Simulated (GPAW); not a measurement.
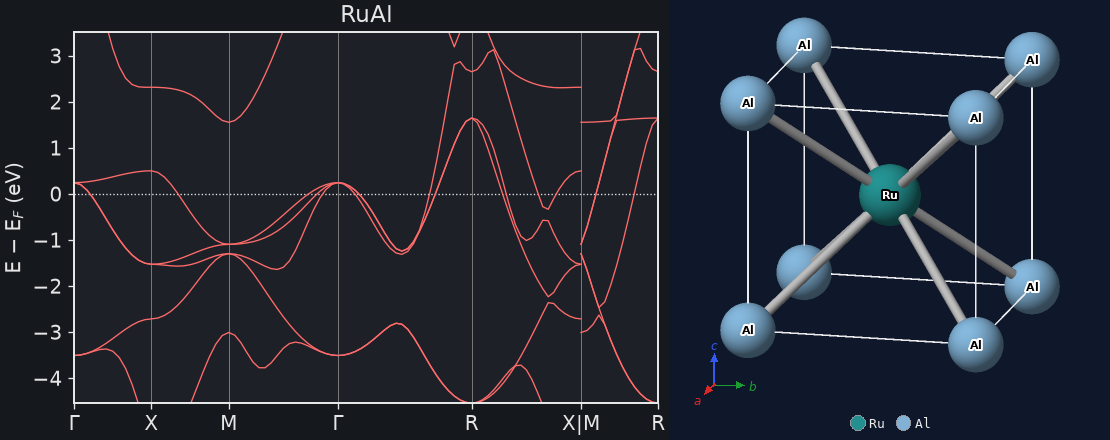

Band structure, beside the structure. Energies are counted from the Fermi level.

System: CsCl-type RuAl, space group Pm-3m (No. 221), 2 atoms in the cell.

```cif
data_structure
_symmetry_space_group_name_H-M 'Pm-3m'
_symmetry_Int_Tables_number 221
_cell_length_a 2.9916
_cell_length_b 2.9916
_cell_length_c 2.9916
_cell_angle_alpha 90.000
_cell_angle_beta 90.000
_cell_angle_gamma 90.000
_cell_volume 26.77
loop_
_atom_site_label
_atom_site_type_symbol
_atom_site_symmetry_multiplicity
_atom_site_Wyckoff_symbol
_atom_site_fract_x
_atom_site_fract_y
_atom_site_fract_z
_atom_site_occupancy
Ru1 Ru 1 b 0.50000 0.50000 0.50000 1
Al1 Al 1 a 0.00000 0.00000 0.00000 1
```

GPAW 26.7.0; PBEsol, PAW data sets generated in the run's folder for this functional, no spin polarisation, no spin-orbit coupling, 9×9×9 k mesh, 600 eV cutoff, Fermi-Dirac smearing of 0.05 eV.

Does this material conduct, going by its bands?

Answer. A metal: 3 bands cross the Fermi level along this path.

On which lines of the path do bands cross the Fermi level?

Answer. Bands cross the Fermi level on every line of the path.

Timing: the PBEsol band structure behind this (2 atoms in its input) needed 26 s (wall time) on one thread of AMD EPYC 7R43 (Zen 3). The host was shared with other jobs.
